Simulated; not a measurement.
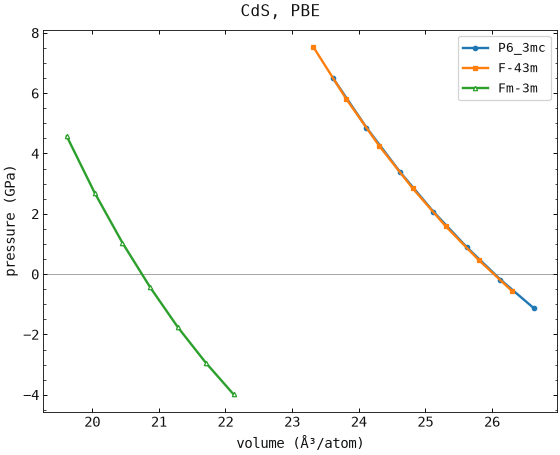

The picture above shows the pressure against volume, with one curve for each structure, for CdS.

How it was computed, with an electronic-structure code: plane-wave DFT, no spin polarisation; energies at scaled volumes of the given cell, shape and fractions fixed, counted from the fit's minimum, third-order Birch-Murnaghan fit. Level: PBE.

occupations Fermi–Dirac; smearing width 0.05 eV; potentials built-in PAW; wave cutoff 420 eV; density cutoff 1680 eV.

Settings that differ: P6_3mc: k mesh 7×7×4; F-43m: k mesh 8×8×8; Fm-3m: k mesh 8×8×8.

> For P6_3mc: what does the pressure do across the range?

It falls from 6.50 GPa at volume 23.61 Å³/atom to −1.13 GPa at 26.63 Å³/atom, and changes sign near 26.04 Å³/atom.

> For F-43m: how does the pressure vary with volume?

It falls from 7.53 GPa at volume 23.32 Å³/atom to −0.55 GPa at 26.30 Å³/atom, and changes sign near 26.03 Å³/atom.

> For Fm-3m: how does the pressure vary with volume?

It falls from 4.57 GPa at volume 19.62 Å³/atom to −3.99 GPa at 22.12 Å³/atom, and changes sign near 20.75 Å³/atom.

Caveats: the atomic fractions, and in a volume scan the shape, are frozen while scaling, which makes layered, chain and framework solids too stiff.

Run times: 3 timed runs behind this (PBE equation of state; inputs of 2 to 4 atoms) took 8.7 to 34 s of wall time each, on one thread of Intel Xeon at 2.3 GHz. The hosts were shared with other jobs. The program was a development build.
